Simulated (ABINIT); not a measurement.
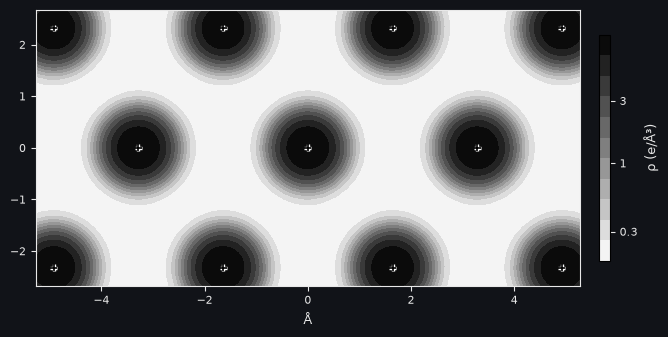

The valence charge density (pseudo) on a plane through atoms (crosses mark nuclei in the plane).

Method: Kohn-Sham DFT of a periodic cell, r2SCAN, JTH PAW PBE v2.0 in ABINIT 10.8.3.

Candidates:
A. ZrS2, a = 3.69 Å, b = 3.69 Å, c = 6.04 Å, α = 90.00°, β = 90.00°, γ = 120.00°. Space group P-3m1; a cell that goes back to a database of computed crystals (as listed there, or changed since), not necessarily the ambient phase.
B. Ti, a = 3.28 Å, b = 3.28 Å, c = 3.28 Å, α = 90.00°, β = 90.00°, γ = 90.00°. Space group Im-3m; computed pressure about −4 GPa in this cell.

**Which candidate gave the map?**

Candidate B: Ti on the (011̄) plane of the conventional cell, which holds Ti. Ti–Ti (2.84 Å): the density is about 0.18 e/Å³ at the midpoint.

Of two timed runs behind this (r2SCAN single point), the shorter needed 48 s of wall time and the longer 49 s, on one thread of Intel Xeon Platinum 8488C (Sapphire Rapids) or Intel Xeon at 2.7 GHz. The hosts were shared, so the times are rough.
